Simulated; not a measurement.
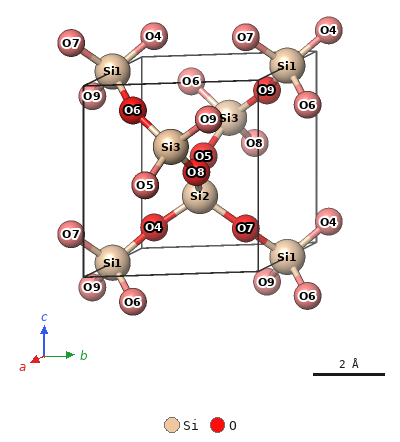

Figure 1. The input geometry of run 1 (ball-and-stick view of the cell of the calculation, seen slightly off an axis; neighbours outside the cell are drawn fainter; atoms are numbered from 1 in the order of the input). An atom can appear more than once, as a periodic image. Near neighbours in the periodic cell (some may lie outside the picture): Si has 4 O at 1.58 Å; O has 2 Si at 1.58 Å.

# What a change does: single-point calculation on SiO2

System: SiO2 (P6₂22, 9 atoms in the cell).
Method of run 1: DFT, PBE, PAW, plane waves, scalar-relativistic, no spin polarisation.

The structure derives from an entry of the Crystallography Open Database. Text and figures count atoms from 1; the logs count them from 0 in places.

Input, run 1:
```yaml
crystal:
  lattice:
    - [5.01000118, 0.0, 0.0]
    - [-2.50500059, 4.3387883, 0.0]
    - [0.0, 0.0, 5.47]
  atoms:
    - { symbol: Si, position: [0.5, 0.0, 0.0] }
    - { symbol: Si, position: [0.5, 0.5, 0.33333333] }
    - { symbol: Si, position: [0.0, 0.5, 0.66666667] }
    - { symbol: O, position: [0.4246, 0.2123, 0.16666667] }
    - { symbol: O, position: [0.2123, 0.4246, 0.5] }
    - { symbol: O, position: [0.7877, 0.2123, 0.83333333] }
    - { symbol: O, position: [0.5754, 0.7877, 0.16666667] }
    - { symbol: O, position: [0.7877, 0.5754, 0.5] }
    - { symbol: O, position: [0.2123, 0.7877, 0.83333333] }
hamiltonian:
  xc: pbe
  pseudopotentials: { kind: paw }
basis:
  ecutwfc: 420
kpoints:
  mp_grid: { grid: [5, 5, 4] }
scf:
  occupations: { method: fermi_dirac, width: 0.003 }
  lower_state_search: "off"
  algorithm: density_mixing
  max_iter: 80
  mixing: {}
output:
  forces: true
  stress: true
```

Command:
```bash
dft run input.yaml --threads 2 --pin off --max-ram 5120MiB --backend cpu --events-out ev --progress --plain --runs-dir out
```

Hardware: 2 threads of Arm Neoverse V1, 24 GiB of memory available, shared host.

Output, shortened to warnings, some set-up lines, iterations and results (run 1):
```
Basis set: ecut = 420 eV, 2317 PW (Γ), exchange–correlation on 72×72×80 points (8 copies of the dense FFT grid, shifted against one another)
Symmetry: 12 space group operations
k-points: 15 of 100
Initial density: superposition of atomic densities (neutral atoms: chi_scale 0, normalization atom), corrected by the library's trained network
[...]
SCF iter   1: F=—  HF=-5321.797776 eV  |F-HF|=—  |Δ(HF+E_count)|=         —  Δρ=1.56e-3  dr2=1.67e-3  ethr=1.77e-3  ⟨swp⟩=7.1  Hψ=2638  notcnv=0
SCF iter   2: F=—  HF=-5321.800595 eV  |F-HF|=—  |Δ(HF+E_count)|=   2.82e-3  Δρ=6.28e-4  dr2=1.89e-4  ethr=3.48e-6  ⟨swp⟩=4.3  Hψ=1433  notcnv=0  defer=28
SCF iter   3: F=—  HF=-5321.801016 eV  |F-HF|=—  |Δ(HF+E_count)|=   4.22e-4  Δρ=2.01e-4  dr2=2.59e-5  ethr=3.94e-7  ⟨swp⟩=2.5  Hψ=850  notcnv=0  defer=13
SCF iter   4: F=—  HF=-5321.801024 eV  |F-HF|=—  |Δ(HF+E_count)|=   7.97e-6  Δρ=3.98e-5  dr2=1.30e-6  ethr=5.39e-8  ⟨swp⟩=2.0  Hψ=884  notcnv=0  defer=13
SCF iter   5: F=—  HF=-5321.801026 eV  |F-HF|=—  |Δ(HF+E_count)|=   1.74e-6  Δρ=1.21e-5  dr2=1.57e-7  ethr=2.70e-9  ⟨swp⟩=2.4  Hψ=811  notcnv=0  defer=13
SCF iter   6: F=-5321.801026 eV  HF=-5321.801026 eV  |F-HF|=8.93e-9  |Δ(HF+E_count)|=   6.55e-8  Δρ=2.42e-6  dr2=1.01e-8  ethr=2.08e-10  ⟨swp⟩=4.1  Hψ=1605  notcnv=0
SCF 1 converged in 6 iterations: F = -5321.801026 eV  dr2 = 1.01e-8
SCF converged after 6 iterations
Free energy (F): -5321.801026 eV
Harris-Foulkes:  -5321.801026 eV  (|F-HF|=8.93e-9)
Internal energy: -5321.801026 eV  (E = F + TS)
E sigma→0 (E₀):  -5321.801026 eV
Fermi energy:    5.127286 eV
--- Per-component energies (eV) ---
  E_band       = -234.969966
  E_kinetic    = 1219.235481
  E_local      = -3191.952856  (includes V_loc(G=0)·N_el)
  E_nonlocal   = 364.054226
  E_hartree    = 1160.351028
  E_xc         = -615.248030
  E_vxc        = -714.409221  (∫ρ·V_xc dr)
  E_paw        = -2496.341825  (= ΣΔE_a)
  E_vpaw       = -232.614337  (= ΣTr[D̂ρ^β])
  E_aug_tail   = 0.015818  (compensation charges beyond the density's cutoff)
  E_ewald      = -1761.914869
  E_smearing   = -0.000000  (= −TS)
  E_closure    = 0.000000  (closes the sum)
  Σ components = -5321.801026   (vs F -5321.801026, Δ=0.00e0)
--- Forces (eV/Å), atoms counted from 1 ---
  atom   1  Si    -0.00000000    -0.00000000    -0.00000000
  atom   2  Si     0.00000000     0.00000000     0.00000000
  atom   3  Si     0.00000000     0.00000000     0.00000000
  atom   4  O     -0.73917269    -0.42676155     0.00000000
  atom   5  O     -0.00000000    -0.85352310     0.00000000
  atom   6  O      0.73917269    -0.42676155     0.00000000
  atom   7  O      0.73917269     0.42676155     0.00000000
  atom   8  O      0.00000000     0.85352310    -0.00000000
  atom   9  O     -0.73917269     0.42676155     0.00000000
  max |Σ_I F_I| component: 3.33e-16 eV/Å
--- Stress (GPa, compression-positive) ---
       14.029008       0.000000       0.000000
        0.000000      14.029008       0.000000
       -0.000000      -0.000000      13.986109
  P = ⅓ Tr σ = 14.0147 GPa (140.147 kbar)
```

The input of run 2 differs as follows (lines with − go, lines with + come):
```diff
-  occupations: { method: fermi_dirac, width: 0.003 }
+  occupations: { method: fermi_dirac, width: 0.01 }
```

How does run 2 compare with run 1?

The energy doesn't change within 0.01 meV per atom. The number of SCF iterations is the same.

Output, shortened to warnings, some set-up lines, iterations and results (run 2):
```
Basis set: ecut = 420 eV, 2317 PW (Γ), exchange–correlation on 72×72×80 points (8 copies of the dense FFT grid, shifted against one another)
Symmetry: 12 space group operations
k-points: 15 of 100
Initial density: superposition of atomic densities (neutral atoms: chi_scale 0, normalization atom), corrected by the library's trained network
[...]
SCF iter   1: F=—  HF=-5321.797776 eV  |F-HF|=—  |Δ(HF+E_count)|=         —  Δρ=1.56e-3  dr2=1.67e-3  ethr=1.77e-3  ⟨swp⟩=7.2  Hψ=2646  notcnv=0
SCF iter   2: F=—  HF=-5321.800595 eV  |F-HF|=—  |Δ(HF+E_count)|=   2.82e-3  Δρ=6.28e-4  dr2=1.89e-4  ethr=3.48e-6  ⟨swp⟩=3.7  Hψ=1389  notcnv=0  defer=28
SCF iter   3: F=—  HF=-5321.801016 eV  |F-HF|=—  |Δ(HF+E_count)|=   4.21e-4  Δρ=2.01e-4  dr2=2.59e-5  ethr=3.94e-7  ⟨swp⟩=2.5  Hψ=850  notcnv=0  defer=13
SCF iter   4: F=—  HF=-5321.801024 eV  |F-HF|=—  |Δ(HF+E_count)|=   8.21e-6  Δρ=3.98e-5  dr2=1.30e-6  ethr=5.39e-8  ⟨swp⟩=2.0  Hψ=853  notcnv=0  defer=13
SCF iter   5: F=—  HF=-5321.801026 eV  |F-HF|=—  |Δ(HF+E_count)|=   1.74e-6  Δρ=1.21e-5  dr2=1.56e-7  ethr=2.70e-9  ⟨swp⟩=2.4  Hψ=811  notcnv=0  defer=13
SCF iter   6: F=-5321.801026 eV  HF=-5321.801026 eV  |F-HF|=8.93e-9  |Δ(HF+E_count)|=   6.56e-8  Δρ=2.42e-6  dr2=1.01e-8  ethr=2.08e-10  ⟨swp⟩=4.1  Hψ=1605  notcnv=0
SCF 1 converged in 6 iterations: F = -5321.801026 eV  dr2 = 1.01e-8
SCF converged after 6 iterations
Free energy (F): -5321.801026 eV
Harris-Foulkes:  -5321.801026 eV  (|F-HF|=8.93e-9)
Internal energy: -5321.801026 eV  (E = F + TS)
E sigma→0 (E₀):  -5321.801026 eV
Fermi energy:    5.131745 eV
--- Per-component energies (eV) ---
  E_band       = -234.969964
  E_kinetic    = 1219.235480
  E_local      = -3191.952852  (includes V_loc(G=0)·N_el)
  E_nonlocal   = 364.054225
  E_hartree    = 1160.351025
  E_xc         = -615.248030
  E_vxc        = -714.409221  (∫ρ·V_xc dr)
  E_paw        = -2496.341824  (= ΣΔE_a)
  E_vpaw       = -232.614336  (= ΣTr[D̂ρ^β])
  E_aug_tail   = 0.015818  (compensation charges beyond the density's cutoff)
  E_ewald      = -1761.914869
  E_smearing   = -0.000000  (= −TS)
  E_closure    = -0.000000  (closes the sum)
  Σ components = -5321.801026   (vs F -5321.801026, Δ=0.00e0)
--- Forces (eV/Å), atoms counted from 1 ---
  atom   1  Si    -0.00000000    -0.00000000     0.00000000
  atom   2  Si     0.00000000     0.00000000    -0.00000000
  atom   3  Si     0.00000000    -0.00000000    -0.00000000
  atom   4  O     -0.73917274    -0.42676158    -0.00000000
  atom   5  O      0.00000000    -0.85352316     0.00000000
  atom   6  O      0.73917274    -0.42676158    -0.00000000
  atom   7  O      0.73917274     0.42676158     0.00000000
  atom   8  O      0.00000000     0.85352316    -0.00000000
  atom   9  O     -0.73917274     0.42676158    -0.00000000
  max |Σ_I F_I| component: 2.22e-16 eV/Å
--- Stress (GPa, compression-positive) ---
       14.029009       0.000000       0.000000
        0.000000      14.029009      -0.000000
        0.000000      -0.000000      13.986109
  P = ⅓ Tr σ = 14.0147 GPa (140.147 kbar)
```

The two runs side by side:

```csv
quantity,run 1,run 2
outcome,converged,converged
free energy per atom (eV),−591.3112,−591.3112
pressure (GPa),14.01,14.01
largest force (eV/Å),0.854,0.854
SCF iterations,6,6
irreducible k-points,15,15
plane waves at Γ,2317,2317
wall time (shared host),2.6 s,2.6 s
```

For both runs: The cell is under a pressure of 14.0 GPa at this level, so it is not at its volume of zero pressure.
